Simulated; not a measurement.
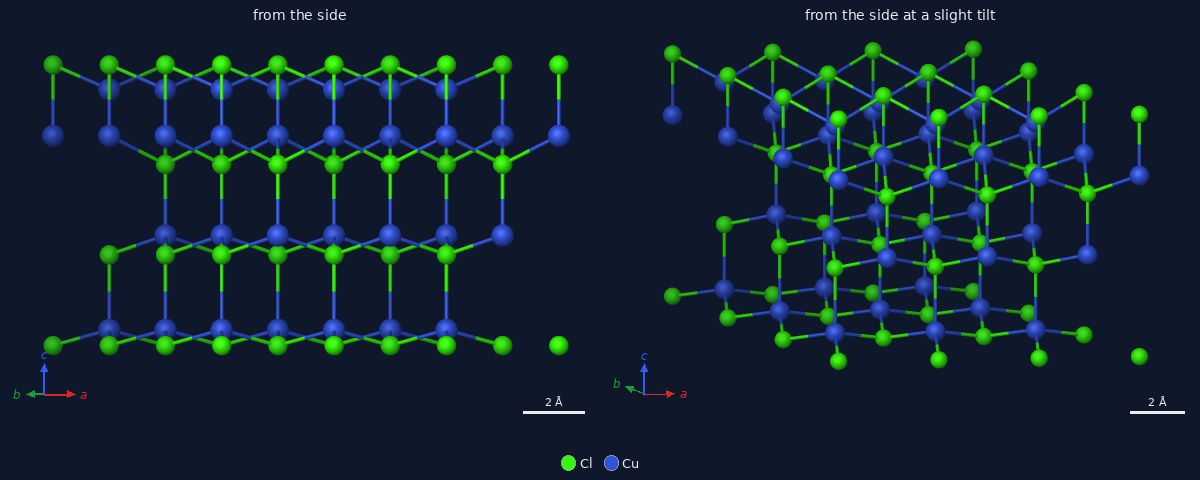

A ball-and-stick picture of a periodic slab, seen from the side and from the side at a slight tilt. The surface normal points up in side views; the vacuum is left out. 3×3 cells are drawn in the plane, with atoms at the edges repeated.

The cell holds 4 Cu, 4 Cl. The slab was cut from bulk CuCl (F-43m).

### How thick is it?

About 9 Å from the lowest to the highest atom.

### What is the orientation of the surface?

(1 1 1).

Theory: DFT PBEsol, scalar-relativistic, plane waves, PAW. Numerical settings: E_cut = 420 eV, a 9×9×1 k-point grid, Gaussian smearing of 0.05 eV, no spin polarisation.

### Give the work function of each face.

3.75 eV at the top and 5.27 eV at the bottom.

The structure was taken from a structure based on an entry of the Crystallography Open Database, from which, or from its relaxed cell, a slab was cut. The atoms were relaxed in a fixed cell with DFT PBEsol, scalar-relativistic, plane waves, PAW.

The PBEsol relaxation behind this (8 atoms in its input) needed 2.5 min on one thread (processor not recorded). The program was a development build.
